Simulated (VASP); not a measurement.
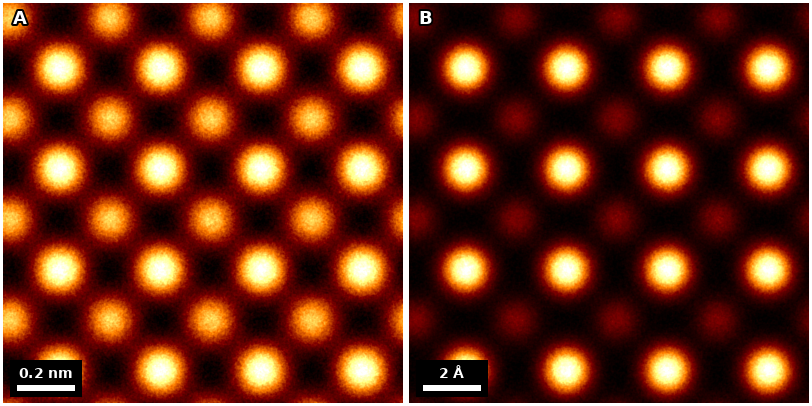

Two simulated images of the same area of ScCd (Pm-3m, No. 221) along [001], with a probe of 1.25 Å. One is incoherent Z contrast (Z^1.7 per atom), the other the projected potential of neutral atoms blurred by the probe (iDPC-like, thin sample). Brightness is counted from the darkest point of the image. Shot noise was added. Structure: a cell listed in the Materials Project, as set up for an electronic-structure calculation.

Which panel is which, and how can one tell?

Answer. B is the Z-contrast image and A the potential image. The columns of 1 Sc per repeat reach about 23 % of the brightest peak (1 Cd) in B but about 66 % in A, mainly since the potential grows much more slowly with atomic number.

The PBE single point behind this (2 atoms in its input) needed 40 s of wall time on one MPI rank of Intel Xeon Platinum 8375C (Ice Lake). Launch command: `mpirun -np 1 vasp_std > vasp.out`. The host was shared with other jobs, which can slow a run.
